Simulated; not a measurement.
System: Al₄In₄CuSb₈ (cell with a defect).

The calculation's input:

```
crystal:
  lattice:
    - [4.4775490543, -4.4775490543, -6.3307047653]
    - [4.4775490543, 4.4775490543, 6.3307047653]
    - [-4.4775490543, -4.4775490543, 6.3307047653]
  atoms:
    - { symbol: Al, position: [0.5, 0.5, 0.0] }
    - { symbol: Al, position: [0.0, 0.5, 0.5] }
    - { symbol: Al, position: [0.0, 0.0, 0.0] }
    - { symbol: Al, position: [0.5, 0.0, 0.5] }
    - { symbol: In, position: [0.5, 0.5, 0.5] }
    - { symbol: In, position: [0.0, 0.5, 0.0] }
    - { symbol: In, position: [0.0, 0.0, 0.5] }
    - { symbol: In, position: [0.5, 0.0, 0.0] }
    - { symbol: Sb, position: [0.75, 0.6167466709, 0.3667466709] }
    - { symbol: Sb, position: [0.25, 0.6167466709, 0.8667466709] }
    - { symbol: Sb, position: [0.25, 0.1167466709, 0.3667466709] }
    - { symbol: Sb, position: [0.75, 0.1167466709, 0.8667466709] }
    - { symbol: Sb, position: [0.75, 0.6332533291, 0.8832533291] }
    - { symbol: Sb, position: [0.25, 0.6332533291, 0.3832533291] }
    - { symbol: Sb, position: [0.25, 0.1332533291, 0.8832533291] }
    - { symbol: Sb, position: [0.75, 0.1332533291, 0.3832533291] }
    - { symbol: Cu, position: [-0.0064365564, 0.2566265564, 0.2377592325], spin: 1.0 }
basis:
  ecutwfc: 420
  xc_grid: 2
kpoints:
  mp_grid: { grid: [3, 3, 3], shift: [0.0, 0.0, 0.0] }
hamiltonian:
  xc: pbesol
scf:
  occupations: { method: gaussian, width: 0.02 }
output:
  forces: true
  stress: false
  eigenvalues: true
  populations: true
  write_density: true
  write_potential: true
  elf: true
  volumetric_format: npy
magnetization:
  spin_polarized: true
relax:
  adjacent_minimum: "off"
  f_tol: 0.02
  max_steps: 60
```

Run with:

```sh
dft run input.yaml --threads 4 --pin off --max-ram 10240MiB --backend cpu --events-out ev --progress --plain --runs-dir out
```

The fields are those of the run's last geometry, not of the input's.

The program warned that a starting moment wasn't kept; spin-polarised, but the moments vanished.

The calculation used DFT PBEsol, scalar-relativistic, plane waves, PAW.

Question: Predict the valence pseudo-density and electron localisation function between the atoms.

Answer: Al–Sb (2.67 Å): the density is about 0.4 e/Å³ at the midpoint; the ELF peaks at about 0.90 between the atoms.
Cu–Sb (2.73 Å): ρ at the midpoint is about 0.3 e/Å³; the ELF is about 0.40 at the midpoint.
In–Sb (2.80 Å): ρ at the midpoint is about 0.36 e/Å³; the ELF peaks at about 0.65 between the atoms.
In–Cu (2.91 Å): the density is about 0.2 e/Å³ at the midpoint; the ELF is about 0.25 at the midpoint; no shared electron pair shows on this line.

Question: Metal or insulator at this level of theory?

Answer: It has no gap at the Fermi level at this level of theory.

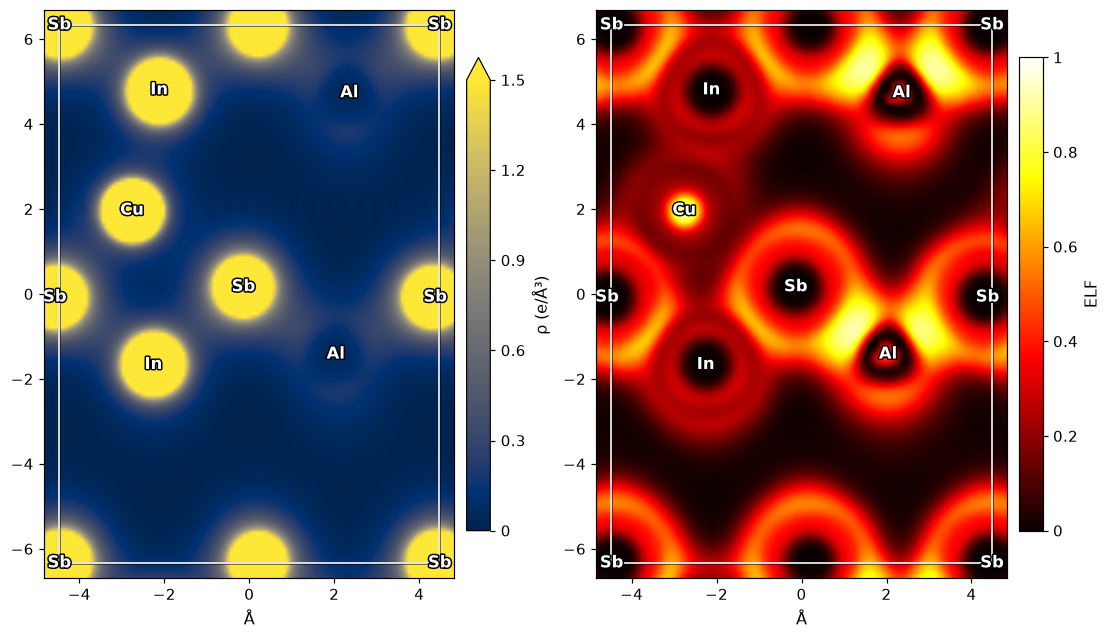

Computed valence pseudo-density and electron localisation function on the (011) plane of the calculation cell, in this order. Atoms just off the plane (Sb, 0.3 Å away) can leave unmarked features too.

Cost: a run of the PBEsol relaxation behind this (17 atoms in its input) took 14 min of wall time on 4 threads of Arm Neoverse V2, with a peak memory of 2.4 GiB. The host was shared with other jobs. The program was a development build.
